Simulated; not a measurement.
Input file:

```
crystal:
  lattice:
    - [0.0, -4.5411489476, 0.0]
    - [2.2705502547, 2.2705744738, -3.2156746083]
    - [4.5411005094, 0.0, 3.2156746083]
  atoms:
    - { symbol: Sb, position: [1.0, 0.0, 0.0] }
    - { symbol: Sb, position: [0.6666666667, 0.3333333333, 0.3333333333] }
    - { symbol: Sb, position: [0.3333333333, 0.6666666667, 0.6666666667] }
    - { symbol: Ni, position: [1.0, 1.0, 0.5] }
    - { symbol: Ni, position: [0.6666666667, 0.3333333333, 0.8333333333] }
    - { symbol: Ni, position: [0.3333333333, 0.6666666667, 0.1666666667] }
basis:
  ecutwfc: 420
kpoints:
  mp_grid: { grid: [10, 10, 8] }
hamiltonian:
  xc: pbesol
scf:
  occupations: { method: gaussian, width: 0.1 }
output:
  forces: true
  stress: true
  eigenvalues: true
  write_density: true
  write_potential: true
  elf: true
  volumetric_format: npy
relax:
  adjacent_minimum: "off"
  f_tol: 0.015
  max_steps: 60
  cell: { stress_tol: 0.15 }
```

Run with:

```sh
dft run input.yaml --threads 1 --pin off --max-ram 2560MiB --backend cpu --events-out ev --progress --plain --runs-dir out
```

The fields are those of the run's last geometry, not of the input's.

Space group Pm-3m; a cell that goes back to a database of computed crystals (as listed there, or changed since), not necessarily the ambient phase; computed without spin polarisation.

These are results of DFT PBEsol, scalar-relativistic, plane waves, PAW, not measurements.

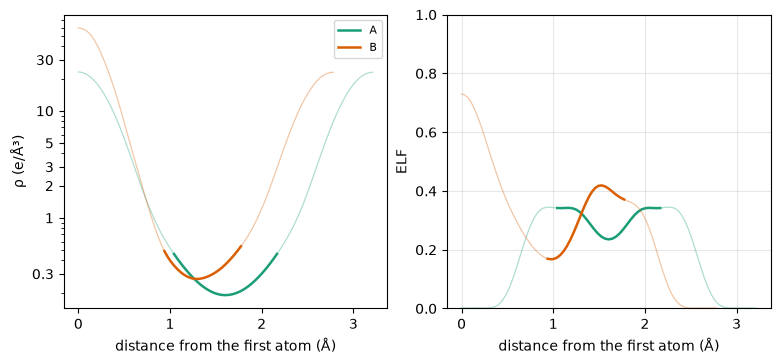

NiSb. Valence electron density and ELF along straight lines between neighbouring atoms. Thin, pale parts lie inside the atomic spheres.

The density is the valence pseudo-density of a PAW calculation; it isn't the true density close to the nuclei.

### Which curve belongs to which contact (Ni–Sb and Sb–Sb)? The first atom named is at distance zero.

Curve A: Sb–Sb (3.21 Å): the density is about 0.19 e/Å³ at the midpoint; the ELF is about 0.25 at the midpoint (no shared electron pair shows on this line). Curve B: Ni–Sb (2.78 Å): the density is about 0.28 e/Å³ at the midpoint; the ELF is about 0.40 at the midpoint.

Time and hardware: the PBEsol cell relaxation behind this (6 atoms in its input) took 2.7 min of wall time on one thread of Intel Xeon Platinum 8259CL (Skylake/Cascade Lake), with a peak memory of 1.1 GiB. The host was shared with other jobs. The program was a development build.
